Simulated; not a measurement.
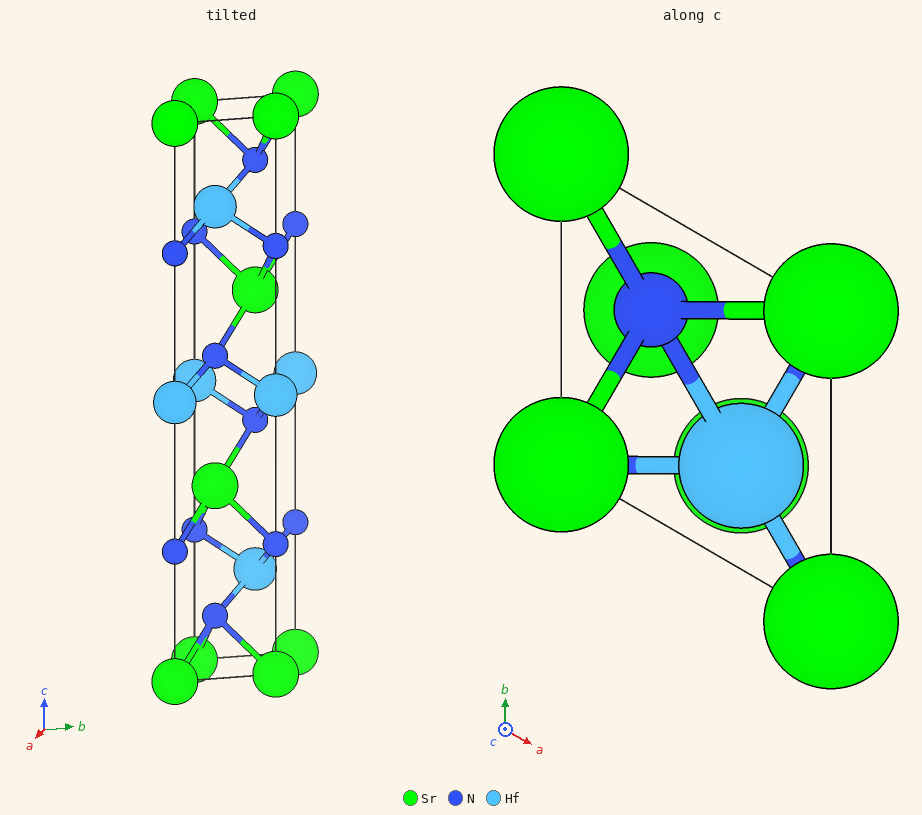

The image is a ball-and-stick drawing of a crystal, viewed slightly off an axis and along the c axis. The drawn cell (a repeat of the simulation cell) is drawn as a box.

SrHfN$_{2}$, a = 3.341 Å, b = 3.324 Å, c = 17.711 Å, α = 90.00°, β = 90.00°, γ = 120.17°. Strictly the space group is C2/m (No. 12, within 0.01 Å). It is a distorted form of a rhombohedral (trigonal R) structure, space group R-3m (No. 166) within 0.25 Å: α-NaFeO₂ type. The cell started as a structure listed in the Materials Project. The cell was then strained or its atoms displaced on purpose. It went into a calculation with the program.

This one geometry was computed with an electronic-structure code (DFT, plane waves, PAW) at three levels of theory: PBE, HSE06 and r2SCAN. It was relaxed with r2SCAN and then strained.

**Which level gives the highest pressure at this volume, and what does that say about its equilibrium volume?**

Highest: PBE (3.5 GPa), which points to the largest equilibrium volume. Lowest, with the smallest volume: HSE06 (0.7 GPa) and r2SCAN (1.1 GPa). Levels within 0.5 GPa of each other can't be told apart.

**How does the band gap change with the level of theory?**

PBE: a gap of 0.23 eV, indirect; r2SCAN: a gap of 0.58 eV, indirect; HSE06: a gap of 1.13 eV, indirect.

**Collect the results in a table.**

| level | cutoff (eV) | k-mesh of the run's cell | gap (eV) | pressure (GPa) |
| --- | --- | --- | --- | --- |
| PBE | 420 | 8×8×8 | 0.23 | 3.5 |
| HSE06 | 420 | 6×6×6 | 1.13 | 0.7 |
| r2SCAN | 500 | 8×8×8 | 0.58 | 1.1 |

Gaps are taken on the k-mesh or band path of each run.

Wall times with 4 atoms in the input: PBE single point, 3.9 s; r2SCAN single point, 8.5 s; HSE06 single point, 1.7 min. They ran on 4 threads of Arm Neoverse V2. Launch command: `dft run input.yaml --threads 4 --pin off --max-ram 4608MiB --backend cpu --events-out ev --progress --plain --runs-dir out`. The times give a sense of scale, and aren't a controlled comparison. The hosts were shared, and the program was a development build.
